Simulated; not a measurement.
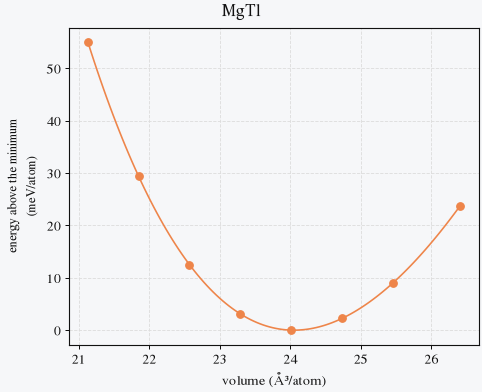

The figure shows the energy above the minimum against volume for MgTl, space group Pm-3m (No. 221).

Cell as given: a = 3.635 Å, b = 3.635 Å, c = 3.635 Å, α = 90.00°, β = 90.00°, γ = 90.00°; 2 atoms.

Computed with an electronic-structure code: third-order Birch-Murnaghan fit to density functional energies at scaled volumes of the given relaxed cell, shape and atoms relaxed at each volume (as far as symmetry leaves them free); energies count from the fitted minimum; plane waves with PAW datasets, Γ-centred k mesh. Level: r2SCAN, no spin polarisation.

wave cutoff 500 eV; k mesh 12×12×12; occupations Gaussian; smearing width 0.1 eV.

The numbers behind the figure:

```json
{"volume (Å³/atom)": "21.133", "energy above the minimum (meV/atom)": "55.0"}
{"volume (Å³/atom)": "21.854", "energy above the minimum (meV/atom)": "29.4"}
{"volume (Å³/atom)": "22.574", "energy above the minimum (meV/atom)": "12.5"}
{"volume (Å³/atom)": "23.295", "energy above the minimum (meV/atom)": "3.1"}
{"volume (Å³/atom)": "24.015", "energy above the minimum (meV/atom)": "0.0"}
{"volume (Å³/atom)": "24.735", "energy above the minimum (meV/atom)": "2.3"}
{"volume (Å³/atom)": "25.456", "energy above the minimum (meV/atom)": "9.0"}
{"volume (Å³/atom)": "26.417", "energy above the minimum (meV/atom)": "23.8"}
```

Wall times with 2 atoms in the input, where recorded: r2SCAN single point (7 runs), 7.9 to 11 s each; r2SCAN cell relaxation, 20 s. They ran on one thread of Arm Neoverse V1. The times give a sense of scale, and aren't a controlled comparison. The hosts were shared with other jobs. The program was a development build.
